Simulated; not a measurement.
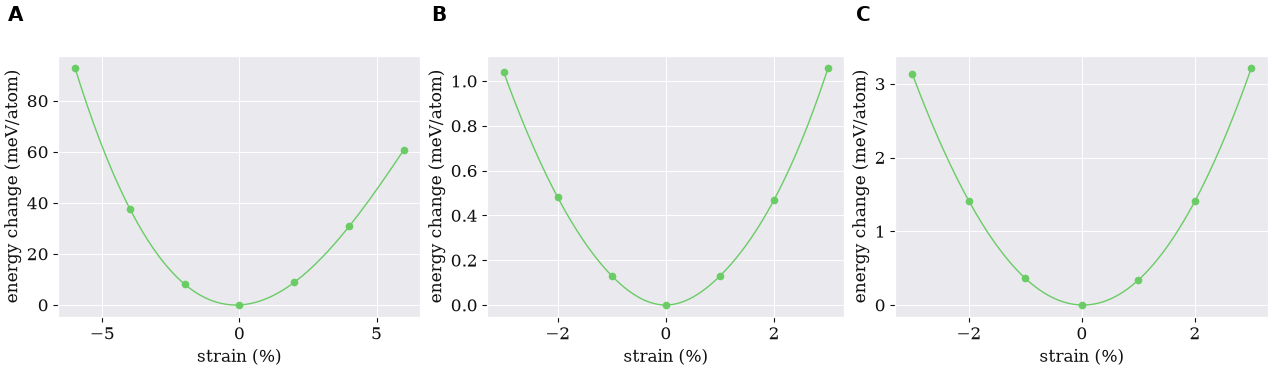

Each panel shows the energy change against strain for one of these solids: Cu, P6_3/mmc (No. 194), 12.0 Å³/atom, strain kind biaxial ab; Cu₂O, Pn-3m (No. 224), 13.2 Å³/atom, strain kind uniaxial a; ZnS, F-43m (No. 216), 20.1 Å³/atom, strain kind uniaxial c.

Calculation: energy, stress and cell of a relaxed crystal along a series of strains, atoms and what the cell freedom names relaxed within the symmetry; stress is positive in compression; plane waves with PAW datasets, Γ-centred k mesh; energies extrapolated to zero smearing. Level: PBE, no spin polarisation.

Match the panels to the solids.

A is Cu (energy change from 0.00 meV/atom to 93.01 meV/atom); B is Cu₂O (energy change from 0.00 meV/atom to 1.06 meV/atom); C is ZnS (energy change from 0.00 meV/atom to 3.22 meV/atom).

For Cu, limits of the calculation: given cell holds a small stress on this mesh.

For Cu₂O, limits of the calculation: a crossing between the sampled k points may be missed.

Time and hardware: 21 timed runs behind this (inputs of 2 to 6 atoms) needed 3.7 to 89 s of wall time each (median 45 s), on one thread of various AMD EPYC, Arm Neoverse and Intel Xeon processors. The hosts were shared with other jobs. The program was a development build.
